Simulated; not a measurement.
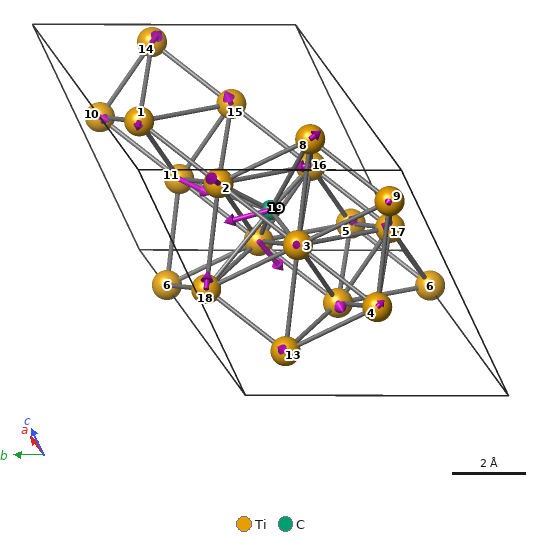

A relaxation of a defect cell of composition Ti$_{18}$C. The starting structure is drawn; purple arrows show the displacements, 2 times their true length.

A ball-and-stick model of the cell of the calculation (origin shifted), seen from a free direction.

Case: C interstitial, charge +0, atoms relaxed.

Computed with an electronic-structure code, DFT PBE, scalar-relativistic, plane waves, PAW.

The input:
```yaml
crystal:
  lattice:
    - [-2.2897681512, 3.9659947755, -5.6643452928]
    - [4.5795363024, 0.0, -5.6643452928]
    - [-2.2897681512, -3.9659947755, -5.6643452928]
  atoms:
    - { symbol: Ti, position: [0.1666666667, 0.1666666667, 0.1666666667] }
    - { symbol: Ti, position: [0.0, 0.0, 0.0] }
    - { symbol: Ti, position: [0.8333333333, 0.8333333333, 0.8333333333] }
    - { symbol: Ti, position: [0.6666666667, 0.6666666667, 0.6666666667] }
    - { symbol: Ti, position: [0.5, 0.5, 0.5] }
    - { symbol: Ti, position: [0.3333333333, 0.3333333333, 0.3333333333] }
    - { symbol: Ti, position: [0.0833333333, 0.75, 0.4166666667] }
    - { symbol: Ti, position: [0.9166666667, 0.5833333333, 0.25] }
    - { symbol: Ti, position: [0.75, 0.4166666667, 0.0833333333] }
    - { symbol: Ti, position: [0.5833333333, 0.25, 0.9166666667] }
    - { symbol: Ti, position: [0.4166666667, 0.0833333333, 0.75] }
    - { symbol: Ti, position: [0.25, 0.9166666667, 0.5833333333] }
    - { symbol: Ti, position: [0.75, 0.0833333333, 0.4166666667] }
    - { symbol: Ti, position: [0.5833333333, 0.9166666667, 0.25] }
    - { symbol: Ti, position: [0.4166666667, 0.75, 0.0833333333] }
    - { symbol: Ti, position: [0.25, 0.5833333333, 0.9166666667] }
    - { symbol: Ti, position: [0.0833333333, 0.4166666667, 0.75] }
    - { symbol: Ti, position: [0.9166666667, 0.25, 0.5833333333] }
    - { symbol: C, position: [0.097419302, 0.8371751844, 0.8187325775] }
basis:
  ecutwfc: 420
  xc_grid: 2
kpoints:
  mp_grid: { grid: [4, 4, 4], shift: [0.5, 0.5, 0.5] }
hamiltonian:
  xc: pbe
scf:
  occupations: { method: gaussian, width: 0.1 }
output:
  forces: true
  stress: false
  eigenvalues: true
  write_density: true
  write_potential: true
  elf: true
  volumetric_format: npy
relax:
  adjacent_minimum: "off"
  f_tol: 0.02
  max_steps: 60
```

Launched with:
```bash
dft run input.yaml --threads 4 --pin off --max-ram 8192MiB --backend cpu --events-out ev --progress --plain --runs-dir out
```

> What did the optimiser do to the structure, and how much energy did it gain?

The largest move is that of C19, 0.70 Å roughly along [0 3 −1]. Largest moves by element: C 0.70 Å, Ti 0.64 Å. The lattice vectors keep their values. Among the contacts that change: Ti11–C19 3.254 → 2.137 Å, Ti2–Ti12 2.999 → 3.993 Å, Ti12–Ti15 3.875 → 2.991 Å, Ti11–Ti16 3.875 → 3.116 Å. New near contacts form: Ti11–Ti16 (3.87 → 3.12 Å), Ti11–Ti18 (3.87 → 3.17 Å), Ti12–Ti15 (3.87 → 2.99 Å). Near contacts open: Ti2–Ti12 (3.00 → 3.99 Å). Bond angles that change, for instance: Ti2–C19–Ti12 117.7° → 170.9°, Ti3–C19–Ti16 110.7° → 87.0°, Ti3–C19–Ti12 116.2° → 97.3°. After 16 accepted moves (18 points after the start) the energy has fallen by 3.151 eV per cell of the calculation. Largest force component: 9.1 eV/Å at the start, 0.012 eV/Å at the end. The line search rejected the trial step at point 11 of the run, counted from 0. 1 step only repeated the SCF at the same geometry. The run took 21 min on 4 threads of Arm Neoverse V1 (shared host), peak memory 1.7 GiB.

Limits of the set-up: the periodic images lie only 7.3 Å apart, so the values are limited by the cell's size.
